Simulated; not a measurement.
# A series of single points on P

System: P (R-3m, 2 atoms in the cell).
Method: Kohn-Sham DFT of a periodic cell, BHLYP, built-in PAW small core, no spin polarisation.

The 5 runs differ only in the geometry, by an even scaling of the cell at fixed fractional positions. The structure derives from a Materials Project entry.

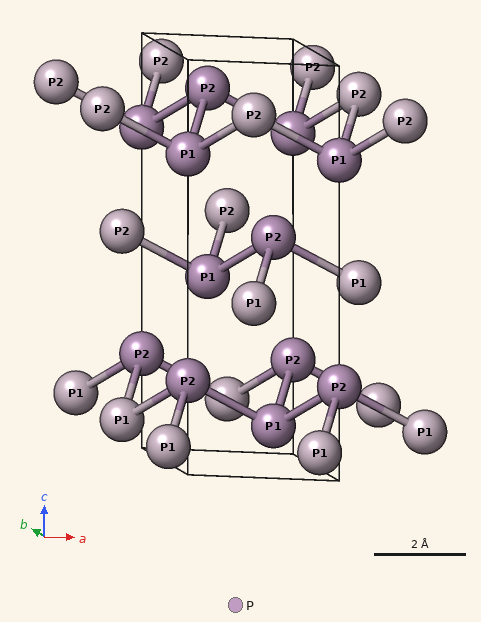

Figure 1. The structure of run 3 (ball-and-stick view of the cell 3 times as large as that of the calculation, set on its symmetry axes, seen slightly off an axis; neighbours outside the cell are drawn fainter; atoms are numbered from 1 in the order of the input).

## Input of run 3
```yaml
crystal:
  lattice:
    - [1.7136762205, 0.9893914272, 3.1078286872]
    - [-1.7136762205, 0.9893914272, 3.1078286872]
    - [0.0, -1.9787828544, 3.1078286872]
  atoms:
    - { symbol: P, position: [0.77291975, 0.77291975, 0.77291975] }
    - { symbol: P, position: [0.22708025, 0.22708025, 0.22708025] }
hamiltonian:
  xc: { name: BHLYP }
  pseudopotentials: { kind: paw, core: small }
kpoints:
  mp_grid: { grid: [5, 5, 5] }
scf:
  occupations: { method: methfessel_paxton, width: 0.1 }
output:
  forces: true
  stress: true
  eigenvalues: true
```

Command:
```bash
dft run input.yaml --threads 1 --pin off --max-ram 2560MiB --backend cpu --events-out ev --progress --plain --runs-dir out
```

Lattice vectors (Å) and fractional positions of run 3:
```
   1.713676    0.989391    3.107829
  -1.713676    0.989391    3.107829
   0.000000   -1.978783    3.107829
P   0.772920  0.772920  0.772920
P   0.227080  0.227080  0.227080
```

Run 4 differs from it as follows:
```diff
-    - [1.7136762205, 0.9893914272, 3.1078286872]
-    - [-1.7136762205, 0.9893914272, 3.1078286872]
-    - [0.0, -1.9787828544, 3.1078286872]
+    - [1.7248042999, 0.9958162269, 3.1280099585]
+    - [-1.7248042999, 0.9958162269, 3.1280099585]
+    - [0.0, -1.9916324537, 3.1280099585]
```

## Results, with one run withheld

```tsv
run	volume per atom (Å³)	free energy per atom, from the lowest run given (meV)	pressure (GPa)	gap on the mesh (eV)
1	14.568	98.12	15.62	0.00
2	15.498	30.38	8.38	0.00
3	15.808	16.68	5.82	0.00
4	16.118	?	?	?
5	16.428	0.00	2.52	1.11
```

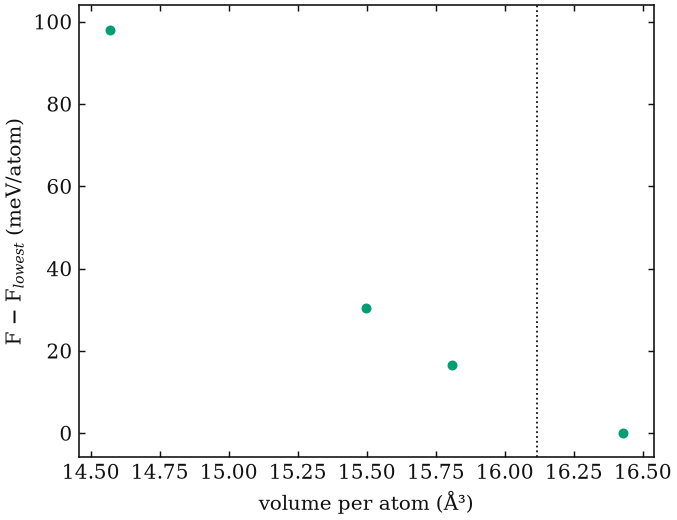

Figure 2. Free energy per atom of the runs given; the dotted line marks run 4.

Estimate the energy of run 4 from the others.

A quadratic polynomial in V^(−2/3) (the Birch–Murnaghan form), fitted to the 4 runs given, misses them by at most 0.04 meV per atom. With x = V^(−2/3) − 0.16051 Å⁻², it reads F = 27.798 + 7067 x + 3.899e+05 x² (meV per atom). At run 4 it gives 6.62 meV per atom, and the run itself gives 7.72. The slope of the fit gives a pressure −dF/dV of 4.27 GPa there, and the run prints 3.49 GPa. The two needn't agree exactly: the fit is approximate, and the printed stress carries an error of its own. The fit has no minimum inside this range. The gap on the mesh lies between 0.00 eV (run 1) and 1.11 eV (run 5); run 4 has 0.00 eV. These are gaps of this functional on this mesh, which can miss the band edges; they aren't the measured gap.

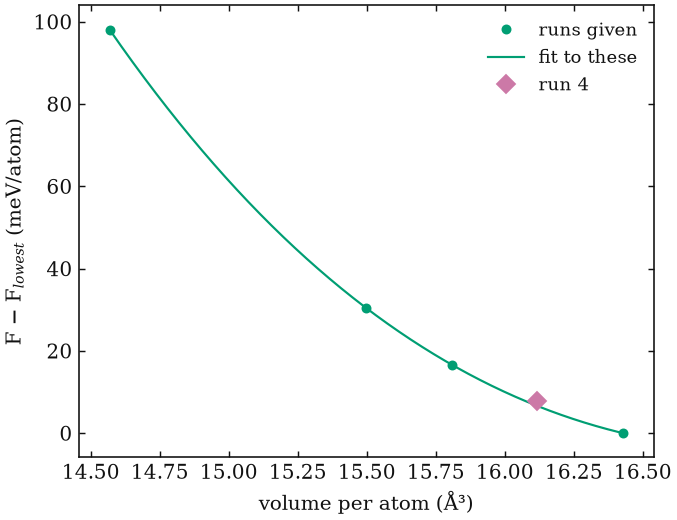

Figure 3. The fit and the withheld run.

## Output, shortened to warnings, some set-up lines, iterations and results (run 4)
```
Warning: output.stress: scf.convergence.dr2_threshold = 1e-7 eV (the SCF's general default) is looser than the 2e-10 eV advised for a printed stress (1e-10 eV for each atom of the cell: 2). What an SCF threshold leaves in a stress goes as its square root, and in the free energy as the threshold itself, and one threshold admits the most on a small cell: of the crystals measured, under no hybrid …
Warning: output.stress: scf.exx.energy_threshold = 1e-6 eV is looser than the 2e-8 eV advised for a stress under a hybrid functional (1e-8 eV for each atom of the cell: 2). Every SCF of the exchange loop can meet its threshold on dr2 while the loop round them stops early: no threshold on dr2 bounds what that leaves in the stress. Set scf.exx.energy_threshold to 2e-8 eV or tighter. The threshold …
Basis set: ecut = 420 eV, 629 PW (Γ), exchange–correlation on 50×50×50 points (8 copies of the dense FFT grid, shifted against one another)
Symmetry: 12 space group operations
k-points: 19 of 125
Initial density: superposition of atomic densities (neutral atoms: chi_scale 0, normalization atom), corrected by the library's trained network
[...]
SCF iter   1: F=—  HF=-1518.998971 eV  |F-HF|=—  |Δ(HF+E_count)|=         —  Δρ=1.03e-2  dr2=4.16e-2  ethr=1.77e-3  ⟨swp⟩=8.6  Hψ=888  notcnv=0
SCF iter   2: F=—  HF=-1518.983021 eV  |F-HF|=—  |Δ(HF+E_count)|=   1.60e-2  S|Δr|=    0.00e0  Δρ=3.86e-3  dr2=5.76e-3  ethr=4.16e-4  ⟨swp⟩=2.1  Hψ=307  notcnv=0
SCF iter   3: F=—  HF=-1518.981036 eV  |F-HF|=—  |Δ(HF+E_count)|=   1.98e-3  S|Δr|=    0.00e0  Δρ=4.46e-4  dr2=4.82e-5  ethr=4.59e-7  ⟨swp⟩=3.1  Hψ=684  notcnv=0
SCF iter   4: F=—  HF=-1518.981041 eV  |F-HF|=—  |Δ(HF+E_count)|=   4.79e-6  S|Δr|=    0.00e0  Δρ=1.73e-4  dr2=5.91e-6  ethr=4.59e-7  ⟨swp⟩=2.3  Hψ=281  notcnv=0
SCF iter   5: F=—  HF=-1518.981044 eV  |F-HF|=—  |Δ(HF+E_count)|=   3.39e-6  S|Δr|=    0.00e0  Δρ=2.80e-5  dr2=1.91e-7  ethr=5.91e-8  ⟨swp⟩=2.1  Hψ=271  notcnv=0
[... 31 lines ...]
SCF iter  12: F=-1518.197099 eV  HF=-1518.197099 eV  |F-HF|=1.25e-11  |Δ(HF+E_count)|=  1.90e-10  S|Δr|=    0.00e0  Δρ=2.07e-7  dr2=4.33e-11  ethr=1.76e-12  ⟨swp⟩=4.0  Hψ=414 …
SCF 5 converged in 12 iterations: F = -1518.197099 eV  dr2 = 4.33e-11
SCF iter   1: F=—  HF=-1518.197099 eV  |F-HF|=—  |Δ(HF+E_count)|=         —  Δρ=1.83e-6  dr2=8.40e-10  ethr=2.10e-9  ⟨swp⟩=3.7  Hψ=460  notcnv=0
SCF iter   2: F=-1518.197099 eV  HF=-1518.197099 eV  |F-HF|=9.60e-11  |Δ(HF+E_count)|=   1.12e-9  S|Δr|=    0.00e0  Δρ=1.12e-6  dr2=2.73e-10  ethr=5.52e-12  ⟨swp⟩=3.3  Hψ=370 …
SCF 6 converged in 2 iterations: F = -1518.197099 eV  dr2 = 2.73e-10
  Residual-converged pass: ⟨swp⟩=2.9  Hψ=314  notcnv=0  max |occ|·‖R‖ = 2.6e-7 eV (tolerance 2.7e-7 eV)  dr2=2.74e-10  dr2_onsite=6.53e-12  max |Δocc| = 3.0e-14
hybrid outer 5: dexx = +2.164e-9 eV, tail = 6.07e-10 eV, Δε = 1.72e-4 eV (about 3.41e-5 eV left of the loop's levels), ΔF = 3.53e-4 eV/Å (tail 1.23e-4)
hybrid SCF converged: 5 outer / 28 inner (+7 warm-up), last move |dexx| = 2.16e-9 eV, tail = 6.07e-10 eV
Stability not checked: this state was not tested for a lower state beside it, because the functional holds exact exchange (a hybrid, or Hartree-Fock), whose exchange loop this test does not read (fock_operator; see scf.lower_state_search)
Free energy (F): -1518.197099 eV
Frozen-core exchange: fock
Harris-Foulkes:  -1518.197099 eV  (|F-HF|=9.60e-11)
Internal energy: -1518.196196 eV  (E = F + TS)
E sigma→0 (E₀):  -1518.196873 eV
Entropy (-TS):   -0.000903 eV (-0.451 meV/atom)
Fermi energy:    11.331490 eV
Step filling:    the computed levels leave a gap of 0.0000 eV = 0.0 smearing widths at the electron count; against every level under it full and every level over it empty, smearing changes F+E_penalty+E_count by -0.903 meV and its σ→0 estimate by -0.677 meV
--- Per-component energies (eV) ---
  E_band       = 6.476528
  E_kinetic    = 141.684358
  E_local      = -76.758760  (includes V_loc(G=0)·N_el)
  E_nonlocal   = 68.310164
  E_hartree    = 17.487421
  E_xc         = -65.353908
  E_vxc        = -64.072217  (∫ρ·V_xc dr)
  E_exx        = -40.443688  (= α·E_x^exact, valence–valence)
  E_paw        = -1163.498456  (= ΣΔE_a)
  E_vpaw       = -16.774549  (= ΣTr[D̂ρ^β])
  E_aug_tail   = 0.000007  (compensation charges beyond the density's cutoff)
  E_ewald      = -399.397229
  E_core_change = -0.226105  (= ΣΔE_core)
  E_smearing   = -0.000903  (= −TS)
  E_closure    = 0.000000  (closes the sum)
  Σ components = -1518.197099   (vs F -1518.197099, Δ=-2.27e-13)
--- Forces (eV/Å), atoms counted from 1 ---
  atom   1  P      0.00000000     0.00000000     0.80159128
  atom   2  P      0.00000000    -0.00000000    -0.80159128
  max |Σ_I F_I| component: 1.16e-17 eV/Å
--- Stress (GPa, compression-positive) ---
        2.639305       0.000000      -0.000000
        0.000000       2.639305       0.000000
       -0.000000       0.000000       5.197309
  P = ⅓ Tr σ = 3.4920 GPa (34.920 kbar)
```

The program warns: the exchange loop's threshold is looser than advised for the stress; the SCF threshold is looser than advised for the printed stress. Points of doubt noted for this run: forces on files of another functional.

Time and hardware: 5 timed runs behind this (BHLYP single point; inputs of 2 atoms) took 15 to 19 s of wall time each (median 18 s), on one thread of Arm Neoverse V1. The hosts were shared with other jobs. The program was a development build.
